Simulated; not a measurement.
Here is a crystal structure:

```
Zr N
1.0
     4.56846    0.00000    0.00000
     0.00000    4.56846    0.00000
     0.00000    0.00000    4.56846
Zr N
4 4
Direct
  0.00000 0.00000 0.00000
  0.00000 0.50000 0.50000
  0.50000 0.00000 0.50000
  0.50000 0.50000 0.00000
  0.50000 0.00000 0.00000
  0.50000 0.50000 0.50000
  0.00000 0.00000 0.50000
  0.00000 0.50000 0.00000
```

Q: What crystal do these data define?

A: The compound is ZrN. Its lattice is face-centred cubic, its space group Fm-3m (No. 225). Prototype: rock salt (NaCl type). In the cell are 4 Zr, 4 N, which makes 4 formula units. Each Zr atom is coordinated by six N in an octahedral arrangement at 2.28 Å. Around each N lie six Zr in an octahedral arrangement at 2.28 Å. Some metal-metal contacts may not be counted. The bonds build a three-dimensional framework.

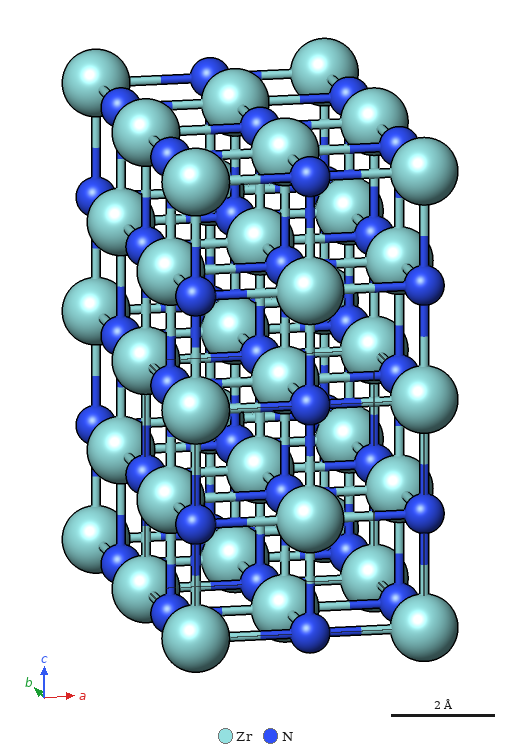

A ball-and-stick rendering, viewed slightly off an axis. Shown are 1×2×2 repeats of the conventional unit cell, one of them outlined in solid lines. Colours: zirconium light teal, nitrogen blue.

Its origin is a structure based on an entry of the Crystallography Open Database. Earlier steps of the study may have refined or changed the cell and positions. The program was used for an electronic-structure calculation on it.

A run of the PBE+D3(BJ) single point behind this (2 atoms in its input) took 0.32 s of wall time on 4 threads of Arm Neoverse V1, with a peak memory of 0.28 GiB. The command was `dft run input.yaml --threads 4 --pin off --max-ram 10240MiB --backend cpu --events-out ev --progress --plain --runs-dir out`. The host was shared, so the time is rough. The program was a development build.
